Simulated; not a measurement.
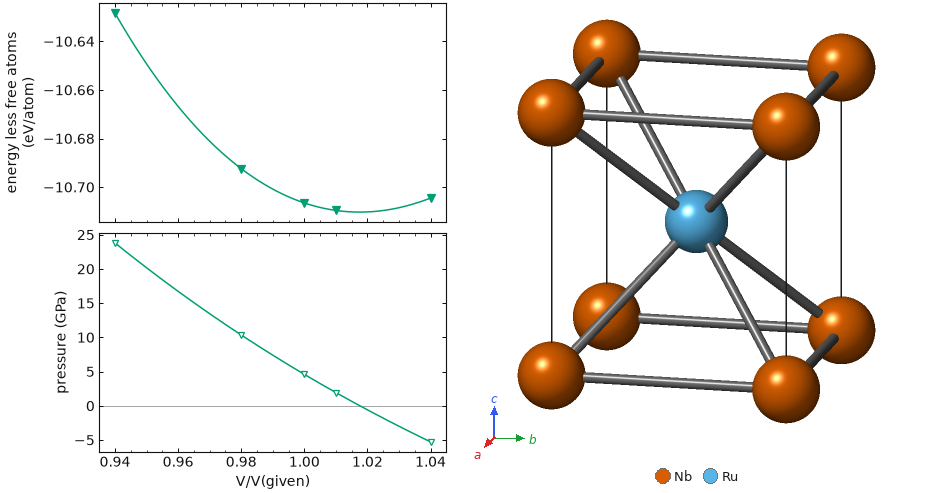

The picture above shows the energy less free atoms and pressure against V/V(given) for NbRu, space group P4/mmm (No. 123). The conventional cell is drawn beside the plot.

Cell as given: a = 3.000 Å, b = 3.000 Å, c = 3.380 Å, α = 90.00°, β = 90.00°, γ = 90.00°; 2 atoms.

Calculation: periodic Kohn-Sham DFT of a crystal at fixed atoms, scaled to the stated factor times the given cell; pressure positive in compression, energy less spherical unpolarised free atoms. Level: PBEsol.

method all-electron LAPW; relativity scalar; k mesh 11×11×10; occupations Fermi–Dirac; smearing width 0.05 eV; basis error target 0.5 (meV/atom); nucleus Gaussian.

V(given) is 15.21 Å³/atom.

Give the values behind the plot as a table.

| V/V(given) | energy less free atoms (eV/atom) | pressure (GPa) |
| --- | --- | --- |
| 0.94 | −10.6284 | 23.8 |
| 0.98 | −10.6924 | 10.3 |
| 1.00 | −10.7065 | 4.6 |
| 1.01 | −10.7096 | 1.9 |
| 1.04 | −10.7045 | −5.3 |

Note: the atomic fractions, and in a volume scan the shape, are frozen while scaling, which makes layered, chain and framework solids too stiff.

Cost: 5 timed runs behind this (inputs of 2 atoms) took 25 to 34 s of wall time each (median 26 s), on one thread of Intel Xeon 6975P-C (Granite Rapids). Launch command: `dft run input.yaml --threads 1 --pin off --max-ram 3072MiB --backend cpu --events-out ev --progress --plain --runs-dir out`. The hosts were shared, and the program was a development build.
